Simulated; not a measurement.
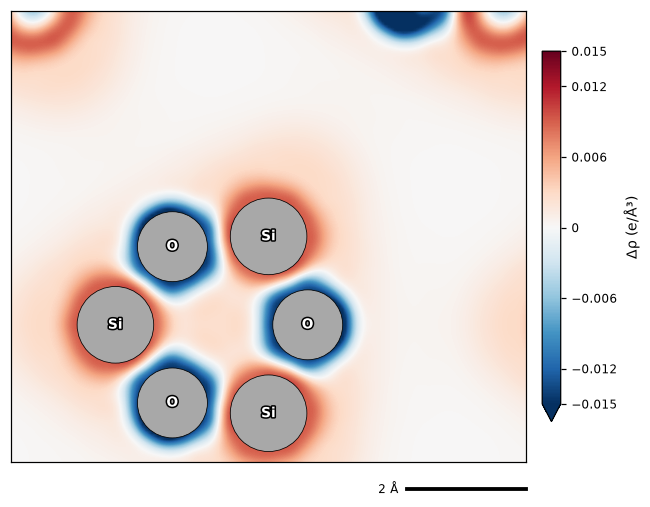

SiO₂. Difference of the valence pseudo-densities of two functionals at the same geometry, on the (111) plane of the calculation cell: one of LDA and PBE less the other.

Both computed with an electronic-structure code (plane waves, PAW), on the same k-point mesh. Grey discs cover the atomic cores.

```
Si O
1.0
     3.97557    2.29530    2.61654
    -3.97557    2.29530    2.61654
     0.00000   -4.59060    2.61654
Si O
3 6
Direct
  0.71567 0.28433 0.50000
  0.50000 0.71567 0.28433
  0.28433 0.50000 0.71567
  0.30949 0.69051 0.50000
  0.50000 0.30949 0.69051
  0.69051 0.50000 0.30949
  0.00000 0.33352 0.66648
  0.66648 0.00000 0.33352
  0.33352 0.66648 0.00000
```

Question: Which was subtracted from which, and what does the map show?

Answer: It is LDA less PBE. Against PBE, LDA gives less density around O (−0.009 e/Å³ on average at 0.7 Å from the nucleus).

Wall times with 9 atoms in the input: PBE single point, 5.7 s; LDA single point, 8.8 s. They ran on 2 threads of Intel Xeon Platinum 8488C (Sapphire Rapids). Each time covers all that its run computed. The hosts were shared, so the times are rough. The program was a development build.
